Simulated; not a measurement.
Molecular dynamics, with input and output: AlGaAs2 (part 4 of 5)

AlGaAs2 (R3m, 16 atoms in the cell); DFT PBE, scalar-relativistic, plane waves, PAW, no spin polarisation; cutoff 420 eV, 2×2×2 k-mesh, Fermi–Dirac smearing of 0.02 eV. The structure derives from a Materials Project entry. It belongs to a series of runs on one base structure; here: dynamics (NVT, Langevin thermostat) at 200 K, volume × 1.0.

Geometry of the input (Å; fractional positions):
```
-4.0113  2.3159  -6.5459
4.0113  2.3159  -6.5459
0.0000  -4.6319  -6.5459
Al 0.5002  0.0002  0.5002
Al 0.0002  0.5002  0.5002
Al 0.5002  0.5002  0.0002
Al 0.0002  0.0002  0.0002
Ga 0.9999  0.4999  0.9999
Ga 0.4999  0.9999  0.9999
Ga 0.9999  0.9999  0.4999
Ga 0.4999  0.4999  0.4999
As 0.3752  0.8752  0.3752
As 0.8752  0.3752  0.3752
As 0.3752  0.3752  0.8752
As 0.8752  0.8752  0.8752
As 0.8747  0.3747  0.8747
As 0.3747  0.8747  0.8747
As 0.8747  0.8747  0.3747
As 0.3747  0.3747  0.3747
```

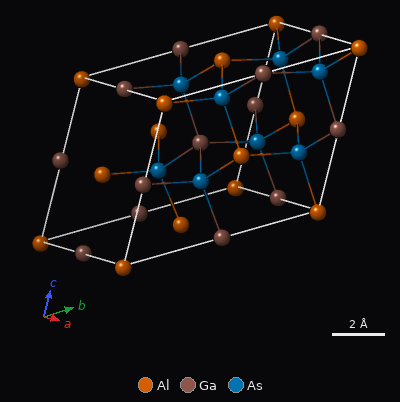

*The geometry at step 30 of the log (ball-and-stick view of the cell of the calculation, seen slightly off an axis).*

**Trajectory as extended XYZ, continued**
```
16
Lattice="-4.0113 2.3159 -6.5459 4.0113 2.3159 -6.5459 0.0000 -4.6319 -6.5459" Properties=species:S:1:pos:R:3:forces:R:3 step=22 time_fs=33.0 energy=-56137.48090 temperature=152.4 pressure_GPa=2.65
Al   -2.0778   -1.0857   -6.4918    0.4693  -0.6239  -0.3638
Al    1.9447   -1.1363   -6.5597    0.3634  -0.1953   0.3068
Al    0.1185    2.3032   -6.5523   -0.6385   0.6447  -0.3223
Al    0.0046    0.0765    0.0407    0.3639  -0.6091  -0.1139
Ga   -2.0132   -1.1255  -16.4070    0.3007  -0.3663   0.6671
Ga    2.0321   -1.1362  -16.4011   -0.1916  -0.0198   0.4491
Ga   -0.0359    2.3267  -16.3428    0.1885   0.3326   0.0134
Ga    0.0226   -0.0176   -9.8070   -0.4558  -0.0844   0.1216
As    1.9754    1.1944  -10.6297    0.1198  -0.2805   0.2098
As   -2.0278    1.1663  -10.5977    0.2133  -0.1232  -0.4503
As    0.0140   -2.3732  -10.6902    0.0066   0.7923   0.2423
As    0.0209    0.0418  -17.1333   -0.1682  -0.2044  -0.3935
As   -1.9821   -1.1598  -13.8904    0.2834   0.1003  -0.1081
As    2.0622   -1.1303  -13.9121   -0.1720   0.5174  -0.0562
As    0.0062    2.3131  -13.9038   -0.8298   0.6590   0.2848
As   -0.0566    0.0472   -7.3018    0.1469  -0.5392  -0.4868
16
Lattice="-4.0113 2.3159 -6.5459 4.0113 2.3159 -6.5459 0.0000 -4.6319 -6.5459" Properties=species:S:1:pos:R:3:forces:R:3 step=24 time_fs=36.0 energy=-56137.46474 temperature=142.1 pressure_GPa=2.65
Al   -2.0700   -1.0775   -6.4853    0.3691  -0.6768  -0.3802
Al    1.9537   -1.1407   -6.5585    0.2795  -0.1689   0.2755
Al    0.1209    2.3042   -6.5504   -0.6063   0.6351  -0.3683
Al    0.0064    0.0833    0.0515    0.2903  -0.6322  -0.2340
Ga   -2.0125   -1.1279  -16.4121    0.2799  -0.3295   0.7082
Ga    2.0321   -1.1383  -16.4041   -0.1913  -0.0028   0.4788
Ga   -0.0390    2.3272  -16.3394    0.2452   0.3181  -0.0009
Ga    0.0253   -0.0213   -9.8123   -0.5185  -0.0509   0.2037
As    1.9780    1.1935  -10.6235    0.0917  -0.2878   0.1778
As   -2.0306    1.1694  -10.5993    0.2447  -0.1926  -0.4350
As    0.0104   -2.3733  -10.6910    0.0604   0.7783   0.2476
As    0.0231    0.0411  -17.1323   -0.1954  -0.1852  -0.3469
As   -1.9802   -1.1652  -13.8883    0.2882   0.1317  -0.1430
As    2.0619   -1.1206  -13.9181   -0.1366   0.4546   0.0257
As    0.0088    2.3116  -13.9052   -0.8103   0.7071   0.3498
As   -0.0615    0.0446   -7.2946    0.3097  -0.4982  -0.5589
16
Lattice="-4.0113 2.3159 -6.5459 4.0113 2.3159 -6.5459 0.0000 -4.6319 -6.5459" Properties=species:S:1:pos:R:3:forces:R:3 step=25 time_fs=37.5 energy=-56137.46163 temperature=159.0 pressure_GPa=2.66
Al   -2.0661   -1.0736   -6.4829    0.3195  -0.7050  -0.3729
Al    1.9563   -1.1448   -6.5576    0.2540  -0.1461   0.2617
Al    0.1190    2.3068   -6.5483   -0.5637   0.5988  -0.4052
Al    0.0061    0.0840    0.0569    0.2656  -0.6312  -0.3043
Ga   -2.0123   -1.1308  -16.4134    0.2638  -0.2917   0.7124
Ga    2.0315   -1.1400  -16.4050   -0.1870   0.0229   0.4918
Ga   -0.0418    2.3270  -16.3380    0.2806   0.3062  -0.0030
Ga    0.0264   -0.0228   -9.8153   -0.5489  -0.0323   0.2495
As    1.9795    1.1936  -10.6192    0.0710  -0.2968   0.1401
As   -2.0326    1.1706  -10.6002    0.2577  -0.2341  -0.4251
As    0.0082   -2.3720  -10.6912    0.0907   0.7517   0.2654
As    0.0237    0.0405  -17.1333   -0.2099  -0.1810  -0.3029
As   -1.9789   -1.1685  -13.8871    0.2633   0.1409  -0.1588
As    2.0621   -1.1162  -13.9205   -0.1332   0.4211   0.0664
As    0.0093    2.3100  -13.9055   -0.8047   0.7195   0.3766
As   -0.0632    0.0419   -7.2909    0.3813  -0.4429  -0.5919
16
Lattice="-4.0113 2.3159 -6.5459 4.0113 2.3159 -6.5459 0.0000 -4.6319 -6.5459" Properties=species:S:1:pos:R:3:forces:R:3 step=26 time_fs=39.0 energy=-56137.46131 temperature=192.2 pressure_GPa=2.67
Al   -2.0607   -1.0704   -6.4797    0.2461  -0.7250  -0.3741
Al    1.9606   -1.1497   -6.5568    0.2134  -0.1164   0.2467
Al    0.1159    2.3096   -6.5462   -0.5082   0.5611  -0.4307
Al    0.0059    0.0829    0.0628    0.2402  -0.6123  -0.3839
Ga   -2.0122   -1.1353  -16.4145    0.2535  -0.2488   0.7151
Ga    2.0304   -1.1409  -16.4054   -0.1805   0.0433   0.5027
Ga   -0.0447    2.3271  -16.3371    0.3133   0.2925   0.0036
Ga    0.0272   -0.0241   -9.8182   -0.5752  -0.0198   0.2991
As    1.9809    1.1936  -10.6143    0.0463  -0.2988   0.0995
As   -2.0348    1.1705  -10.6015    0.2734  -0.2690  -0.4136
As    0.0062   -2.3711  -10.6902    0.1205   0.7281   0.2710
As    0.0241    0.0403  -17.1343   -0.2302  -0.1847  -0.2554
As   -1.9767   -1.1717  -13.8857    0.2206   0.1411  -0.1755
As    2.0620   -1.1121  -13.9231   -0.1254   0.3841   0.1169
As    0.0087    2.3089  -13.9058   -0.7664   0.7158   0.4046
As   -0.0643    0.0393   -7.2866    0.4585  -0.3913  -0.6262
16
Lattice="-4.0113 2.3159 -6.5459 4.0113 2.3159 -6.5459 0.0000 -4.6319 -6.5459" Properties=species:S:1:pos:R:3:forces:R:3 step=27 time_fs=40.5 energy=-56137.45827 temperature=182.0 pressure_GPa=2.66
Al   -2.0548   -1.0666   -6.4758    0.1619  -0.7465  -0.3858
Al    1.9656   -1.1542   -6.5566    0.1608  -0.0950   0.2377
Al    0.1137    2.3120   -6.5435   -0.4588   0.5302  -0.4563
Al    0.0054    0.0799    0.0696    0.2203  -0.5747  -0.4757
Ga   -2.0124   -1.1394  -16.4158    0.2449  -0.2139   0.7240
Ga    2.0282   -1.1416  -16.4058   -0.1658   0.0595   0.5185
Ga   -0.0486    2.3279  -16.3368    0.3568   0.2726   0.0129
Ga    0.0272   -0.0255   -9.8207   -0.5917  -0.0074   0.3420
As    1.9828    1.1936  -10.6094    0.0055  -0.2964   0.0632
As   -2.0368    1.1698  -10.6026    0.2840  -0.2957  -0.4073
As    0.0040   -2.3707  -10.6889    0.1451   0.7063   0.2781
As    0.0243    0.0402  -17.1349   -0.2538  -0.1839  -0.2056
As   -1.9735   -1.1751  -13.8841    0.1661   0.1376  -0.1885
As    2.0616   -1.1084  -13.9251   -0.1067   0.3517   0.1664
As    0.0069    2.3082  -13.9063   -0.7075   0.7043   0.4328
As   -0.0654    0.0373   -7.2827    0.5390  -0.3487  -0.6564
16
Lattice="-4.0113 2.3159 -6.5459 4.0113 2.3159 -6.5459 0.0000 -4.6319 -6.5459" Properties=species:S:1:pos:R:3:forces:R:3 step=28 time_fs=42.0 energy=-56137.45326 temperature=175.2 pressure_GPa=2.66
Al   -2.0505   -1.0640   -6.4711    0.0871  -0.7551  -0.4159
Al    1.9706   -1.1581   -6.5570    0.0944  -0.0793   0.2322
Al    0.1120    2.3127   -6.5401   -0.4209   0.5130  -0.4861
Al    0.0045    0.0757    0.0750    0.2031  -0.5284  -0.5510
Ga   -2.0119   -1.1424  -16.4175    0.2297  -0.1919   0.7384
Ga    2.0258   -1.1425  -16.4051   -0.1454   0.0741   0.5271
Ga   -0.0527    2.3288  -16.3363    0.4022   0.2491   0.0166
Ga    0.0260   -0.0272   -9.8237   -0.5960   0.0147   0.3843
As    1.9848    1.1935  -10.6056   -0.0455  -0.2936   0.0475
As   -2.0389    1.1686  -10.6040    0.2904  -0.3065  -0.4015
As    0.0017   -2.3694  -10.6875    0.1668   0.6711   0.2926
As    0.0247    0.0398  -17.1347   -0.2759  -0.1780  -0.1734
As   -1.9705   -1.1783  -13.8820    0.1148   0.1308  -0.2053
As    2.0600   -1.1048  -13.9266   -0.0810   0.3161   0.2154
As    0.0038    2.3073  -13.9073   -0.6373   0.6916   0.4617
As   -0.0675    0.0360   -7.2796    0.6136  -0.3277  -0.6827
16
Lattice="-4.0113 2.3159 -6.5459 4.0113 2.3159 -6.5459 0.0000 -4.6319 -6.5459" Properties=species:S:1:pos:R:3:forces:R:3 step=29 time_fs=43.5 energy=-56137.44655 temperature=183.7 pressure_GPa=2.66
Al   -2.0482   -1.0623   -6.4661    0.0334  -0.7662  -0.4484
Al    1.9747   -1.1622   -6.5574    0.0287  -0.0543   0.2275
Al    0.1094    2.3119   -6.5373   -0.3755   0.5162  -0.5108
Al    0.0046    0.0696    0.0790    0.1737  -0.4692  -0.6050
Ga   -2.0113   -1.1448  -16.4190    0.2128  -0.1751   0.7542
Ga    2.0239   -1.1431  -16.4043   -0.1235   0.0846   0.5340
Ga   -0.0566    2.3290  -16.3354    0.4404   0.2318   0.0121
Ga    0.0229   -0.0288   -9.8272   -0.5841   0.0427   0.4264
As    1.9869    1.1935  -10.6026   -0.1028  -0.2963   0.0470
As   -2.0418    1.1674  -10.6060    0.2956  -0.3118  -0.3893
As   -0.0002   -2.3677  -10.6865    0.1829   0.6344   0.3054
As    0.0253    0.0391  -17.1332   -0.2949  -0.1737  -0.1660
As   -1.9678   -1.1803  -13.8795    0.0663   0.1091  -0.2283
As    2.0582   -1.1017  -13.9283   -0.0528   0.2714   0.2703
As    0.0007    2.3056  -13.9081   -0.5782   0.6812   0.4878
As   -0.0705    0.0348   -7.2759    0.6779  -0.3248  -0.7169
16
Lattice="-4.0113 2.3159 -6.5459 4.0113 2.3159 -6.5459 0.0000 -4.6319 -6.5459" Properties=species:S:1:pos:R:3:forces:R:3 step=30 time_fs=45.0 energy=-56137.44131 temperature=168.5 pressure_GPa=2.66
Al   -2.0462   -1.0617   -6.4625   -0.0118  -0.7770  -0.4658
Al    1.9787   -1.1666   -6.5564   -0.0403  -0.0193   0.2178
Al    0.1060    2.3114   -6.5360   -0.3246   0.5199  -0.5249
Al    0.0067    0.0613    0.0823    0.1241  -0.3968  -0.6516
Ga   -2.0100   -1.1471  -16.4196    0.1890  -0.1501   0.7653
Ga    2.0219   -1.1440  -16.4032   -0.0965   0.0984   0.5327
Ga   -0.0604    2.3283  -16.3340    0.4770   0.2249   0.0029
Ga    0.0191   -0.0298   -9.8304   -0.5647   0.0620   0.4637
As    1.9890    1.1934  -10.5999   -0.1595  -0.3008   0.0424
As   -2.0445    1.1677  -10.6078    0.2942  -0.3315  -0.3685
As   -0.0012   -2.3666  -10.6861    0.1902   0.6035   0.3193
As    0.0254    0.0385  -17.1317   -0.3035  -0.1735  -0.1625
As   -1.9659   -1.1811  -13.8765    0.0264   0.0808  -0.2542
As    2.0567   -1.0989  -13.9305   -0.0183   0.2160   0.3301
As   -0.0023    2.3032  -13.9085   -0.5229   0.6669   0.5063
As   -0.0734    0.0338   -7.2720    0.7412  -0.3236  -0.7528
16
Lattice="-4.0113 2.3159 -6.5459 4.0113 2.3159 -6.5459 0.0000 -4.6319 -6.5459" Properties=species:S:1:pos:R:3:forces:R:3 step=31 time_fs=46.5 energy=-56137.43862 temperature=170.1 pressure_GPa=2.66
Al   -2.0428   -1.0636   -6.4595   -0.0695  -0.7677  -0.4867
Al    1.9824   -1.1715   -6.5533   -0.1077   0.0230   0.1949
Al    0.1025    2.3108   -6.5352   -0.2736   0.5229  -0.5360
Al    0.0105    0.0515    0.0840    0.0610  -0.3196  -0.6897
Ga   -2.0084   -1.1496  -16.4195    0.1638  -0.1129   0.7720
Ga    2.0203   -1.1449  -16.4020   -0.0822   0.1133   0.5235
Ga   -0.0637    2.3281  -16.3319    0.5097   0.2101  -0.0144
Ga    0.0170   -0.0307   -9.8335   -0.5609   0.0738   0.4966
As    1.9905    1.1927  -10.5975   -0.1992  -0.2971   0.0353
As   -2.0468    1.1696  -10.6092    0.2950  -0.3735  -0.3380
As   -0.0019   -2.3663  -10.6862    0.1970   0.5797   0.3353
As    0.0246    0.0375  -17.1320   -0.2971  -0.1648  -0.1471
As   -1.9643   -1.1819  -13.8736   -0.0034   0.0550  -0.2789
As    2.0555   -1.0968  -13.9329    0.0193   0.1543   0.3872
As   -0.0059    2.3011  -13.9084   -0.4513   0.6325   0.5279
As   -0.0759    0.0329   -7.2688    0.7992  -0.3289  -0.7821
16
Lattice="-4.0113 2.3159 -6.5459 4.0113 2.3159 -6.5459 0.0000 -4.6319 -6.5459" Properties=species:S:1:pos:R:3:forces:R:3 step=32 time_fs=48.0 energy=-56137.43434 temperature=192.9 pressure_GPa=2.68
Al   -2.0378   -1.0672   -6.4561   -0.1449  -0.7442  -0.5158
Al    1.9862   -1.1761   -6.5499   -0.1754   0.0671   0.1699
Al    0.0996    2.3094   -6.5346   -0.2254   0.5380  -0.5449
Al    0.0150    0.0407    0.0853   -0.0016  -0.2373  -0.7316
Ga   -2.0065   -1.1519  -16.4189    0.1305  -0.0778   0.7784
Ga    2.0193   -1.1466  -16.4021   -0.0808   0.1429   0.5256
Ga   -0.0664    2.3288  -16.3297    0.5398   0.1794  -0.0403
Ga    0.0162   -0.0315   -9.8360   -0.5718   0.0821   0.5236
As    1.9915    1.1920  -10.5952   -0.2251  -0.2975   0.0291
As   -2.0486    1.1720  -10.6109    0.2979  -0.4191  -0.3019
As   -0.0025   -2.3658  -10.6865    0.2078   0.5547   0.3515
As    0.0224    0.0354  -17.1336   -0.2714  -0.1398  -0.1172
As   -1.9625   -1.1818  -13.8704   -0.0312   0.0194  -0.3027
As    2.0547   -1.0945  -13.9348    0.0564   0.0816   0.4277
As   -0.0098    2.2985  -13.9088   -0.3631   0.5904   0.5556
As   -0.0782    0.0322   -7.2663    0.8582  -0.3398  -0.8070
16
Lattice="-4.0113 2.3159 -6.5459 4.0113 2.3159 -6.5459 0.0000 -4.6319 -6.5459" Properties=species:S:1:pos:R:3:forces:R:3 step=33 time_fs=49.5 energy=-56137.42901 temperature=184.1 pressure_GPa=2.68
Al   -2.0333   -1.0727   -6.4533   -0.2108  -0.7037  -0.5334
Al    1.9904   -1.1803   -6.5461   -0.2455   0.1107   0.1392
Al    0.0964    2.3074   -6.5339   -0.1746   0.5629  -0.5625
Al    0.0190    0.0299    0.0875   -0.0548  -0.1583  -0.7831
Ga   -2.0049   -1.1538  -16.4173    0.0953  -0.0525   0.7752
Ga    2.0178   -1.1486  -16.4032   -0.0649   0.1838   0.5378
Ga   -0.0686    2.3301  -16.3286    0.5664   0.1403  -0.0559
Ga    0.0155   -0.0317   -9.8379   -0.5790   0.0853   0.5469
As    1.9922    1.1920  -10.5924   -0.2477  -0.3065   0.0111
As   -2.0498    1.1732  -10.6128    0.2974  -0.4434  -0.2587
As   -0.0029   -2.3642  -10.6877    0.2123   0.5209   0.3830
As    0.0203    0.0326  -17.1354   -0.2529  -0.1056  -0.0809
As   -1.9606   -1.1808  -13.8674   -0.0636  -0.0257  -0.3204
As    2.0541   -1.0913  -13.9358    0.0879  -0.0082   0.4522
As   -0.0138    2.2950  -13.9090   -0.2752   0.5593   0.5733
As   -0.0807    0.0318   -7.2643    0.9098  -0.3593  -0.8238
16
Lattice="-4.0113 2.3159 -6.5459 4.0113 2.3159 -6.5459 0.0000 -4.6319 -6.5459" Properties=species:S:1:pos:R:3:forces:R:3 step=34 time_fs=51.0 energy=-56137.42406 temperature=155.4 pressure_GPa=2.67
Al   -2.0299   -1.0796   -6.4514   -0.2648  -0.6493  -0.5411
Al    1.9929   -1.1847   -6.5416   -0.2956   0.1527   0.0949
Al    0.0930    2.3059   -6.5320   -0.1241   0.5695  -0.6006
Al    0.0233    0.0211    0.0897   -0.1092  -0.1017  -0.8289
Ga   -2.0049   -1.1552  -16.4150    0.0783  -0.0397   0.7597
Ga    2.0161   -1.1493  -16.4039   -0.0379   0.2158   0.5469
Ga   -0.0707    2.3315  -16.3289    0.5849   0.0970  -0.0533
Ga    0.0142   -0.0317   -9.8394   -0.5741   0.0966   0.5653
As    1.9934    1.1932  -10.5895   -0.2806  -0.3215  -0.0133
As   -2.0519    1.1728  -10.6151    0.3058  -0.4413  -0.2102
As   -0.0031   -2.3617  -10.6894    0.2111   0.4842   0.4263
As    0.0197    0.0297  -17.1367   -0.2621  -0.0724  -0.0490
As   -1.9593   -1.1809  -13.8649   -0.0878  -0.0552  -0.3340
As    2.0534   -1.0882  -13.9370    0.1138  -0.1006   0.4772
As   -0.0172    2.2916  -13.9095   -0.2054   0.5308   0.5875
As   -0.0830    0.0304   -7.2634    0.9477  -0.3649  -0.8274
16
Lattice="-4.0113 2.3159 -6.5459 4.0113 2.3159 -6.5459 0.0000 -4.6319 -6.5459" Properties=species:S:1:pos:R:3:forces:R:3 step=35 time_fs=52.5 energy=-56137.41899 temperature=187.0 pressure_GPa=2.69
Al   -2.0269   -1.0874   -6.4492   -0.3144  -0.5851  -0.5557
Al    1.9953   -1.1892   -6.5366   -0.3390   0.1870   0.0323
Al    0.0898    2.3074   -6.5317   -0.0845   0.5322  -0.6283
Al    0.0281    0.0139    0.0923   -0.1732  -0.0669  -0.8700
Ga   -2.0052   -1.1563  -16.4134    0.0664  -0.0383   0.7395
Ga    2.0148   -1.1494  -16.4037   -0.0084   0.2420   0.5383
Ga   -0.0724    2.3329  -16.3301    0.5990   0.0557  -0.0379
Ga    0.0129   -0.0322   -9.8411   -0.5647   0.1130   0.5875
As    1.9951    1.1947  -10.5870   -0.3210  -0.3358  -0.0311
As   -2.0545    1.1711  -10.6184    0.3222  -0.4224  -0.1493
As   -0.0030   -2.3589  -10.6911    0.2074   0.4460   0.4540
As    0.0198    0.0274  -17.1373   -0.2784  -0.0467  -0.0238
As   -1.9594   -1.1827  -13.8633   -0.1007  -0.0578  -0.3485
As    2.0523   -1.0855  -13.9395    0.1489  -0.1842   0.5139
As   -0.0204    2.2886  -13.9102   -0.1424   0.5048   0.6023
As   -0.0853    0.0280   -7.2627    0.9828  -0.3435  -0.8230
16
Lattice="-4.0113 2.3159 -6.5459 4.0113 2.3159 -6.5459 0.0000 -4.6319 -6.5459" Properties=species:S:1:pos:R:3:forces:R:3 step=36 time_fs=54.0 energy=-56137.41584 temperature=174.8 pressure_GPa=2.68
Al   -2.0253   -1.0968   -6.4487   -0.3436  -0.5044  -0.5542
Al    1.9982   -1.1937   -6.5318   -0.3841   0.2240  -0.0366
Al    0.0856    2.3108   -6.5339   -0.0383   0.4723  -0.6324
Al    0.0324    0.0072    0.0956   -0.2278  -0.0358  -0.9147
Ga   -2.0056   -1.1570  -16.4122    0.0527  -0.0539   0.7165
Ga    2.0139   -1.1493  -16.4036    0.0220   0.2651   0.5219
Ga   -0.0746    2.3340  -16.3317    0.6177   0.0198  -0.0212
Ga    0.0115   -0.0332   -9.8427   -0.5503   0.1296   0.6121
As    1.9966    1.1958  -10.5848   -0.3620  -0.3449  -0.0575
As   -2.0563    1.1683  -10.6226    0.3292  -0.3928  -0.0773
As   -0.0020   -2.3560  -10.6934    0.1946   0.4076   0.4647
As    0.0193    0.0248  -17.1378   -0.2845  -0.0206   0.0066
As   -1.9595   -1.1846  -13.8621   -0.1271  -0.0515  -0.3658
As    2.0514   -1.0830  -13.9423    0.1810  -0.2697   0.5418
As   -0.0230    2.2864  -13.9108   -0.0895   0.4777   0.6087
As   -0.0876    0.0256   -7.2621    1.0101  -0.3223  -0.8126
```

The PBE dynamics run behind this (16 atoms in its input) took 76 s (wall time) on 4 threads of Intel Xeon 6975P-C (Granite Rapids). Launch command: `dft run input.yaml --threads 4 --pin off --max-ram 5120MiB --backend cpu --events-out ev --progress --plain --runs-dir out`. The host was shared with other jobs. The program was a development build.
